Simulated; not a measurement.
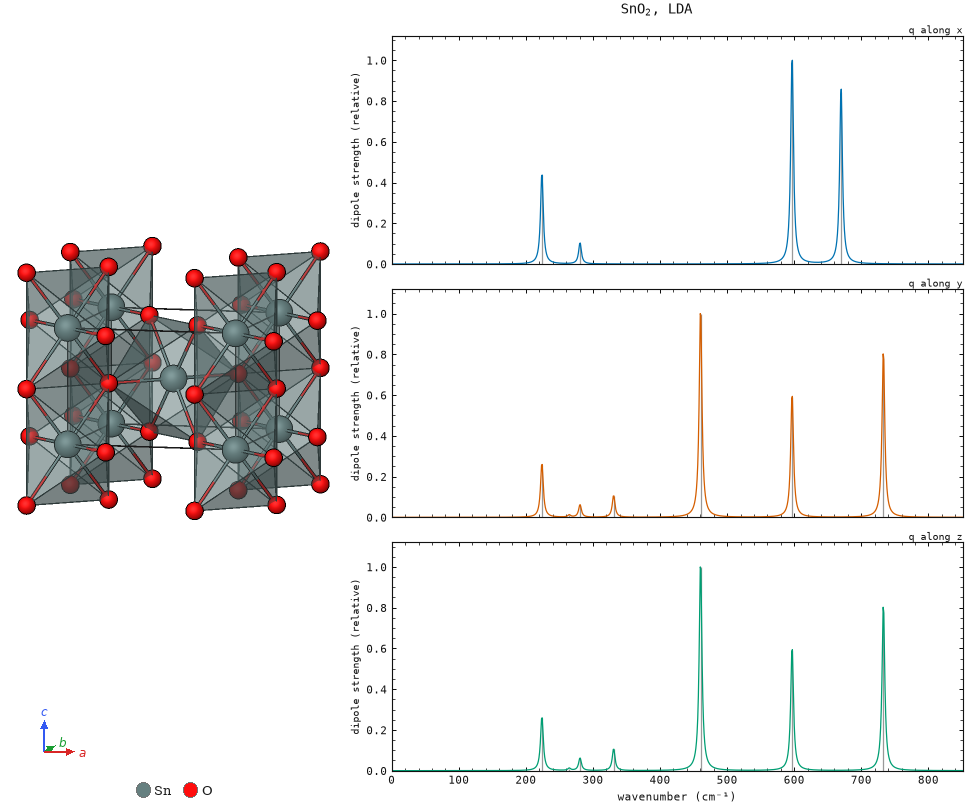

**Figure.** Polar optical modes, transverse and longitudinal, for each direction of approach to the zone centre for SnO₂, space group P4_2/mnm (No. 136). Lines are broadened by Lorentzians of 4.9 cm⁻¹ full width; each panel is scaled to its strongest line. The conventional cell is drawn beside the plot.

Along x the polar lines lie at 223.9, 280.7, 596.8, 669.8 cm⁻¹; along y the polar lines lie at 223.9, 280.7, 330.8, 460.4, 596.8, 732.9 cm⁻¹; along z the polar lines lie at 223.9, 280.7, 330.8, 460.4, 596.8, 732.9 cm⁻¹ (lines above 2 % of the strongest).

Method: optical phonons of an insulator on the approach to the zone centre along x, y and z with the field of polar modes, imaginary frequencies are negative; plane waves with PAW datasets. Level: LDA, no spin polarisation.

| setting | value |
| --- | --- |
| wave cutoff | 420 eV |
| k mesh | 6×6×6 |
| occupations | fixed |
| pressure | 0 GPa |

Structure:
```yaml
crystal:
  lattice:
    - [-3.19049, 3.33912, 3.33912]
    - [3.19049, -3.33912, 3.33912]
    - [3.19049, 3.33912, -3.33912]
  atoms:
    - { symbol: Sn, position: [0.00000, 0.25000, 0.75000] }
    - { symbol: Sn, position: [0.00000, 0.75000, 0.25000] }
    - { symbol: Sn, position: [0.50000, 0.50000, 0.50000] }
    - { symbol: Sn, position: [0.50000, 0.00000, 0.00000] }
    - { symbol: O, position: [0.19393, 0.19393, 0.50000] }
    - { symbol: O, position: [0.69393, 0.75000, 0.94393] }
    - { symbol: O, position: [0.19393, 0.69393, 0.00000] }
    - { symbol: O, position: [0.30607, 0.75000, 0.55607] }
    - { symbol: O, position: [0.69393, 0.25000, 0.44393] }
    - { symbol: O, position: [0.30607, 0.25000, 0.05607] }
    - { symbol: O, position: [0.80607, 0.30607, 0.00000] }
    - { symbol: O, position: [0.80607, 0.80607, 0.50000] }
```

Limits of the calculation: structure snapped to symmetry.

Run time: the LDA phonon run behind this took 12 min (wall time) on 4 threads of Intel Xeon at 2.5 GHz (Skylake/Cascade Lake), with a peak memory of 4.2 GiB. Command: `dft run input.yaml --threads 4 --pin off --max-ram 12288MiB --backend cpu --events-out ev --progress --plain --runs-dir out`. The host was shared with other jobs. The program was a development build.
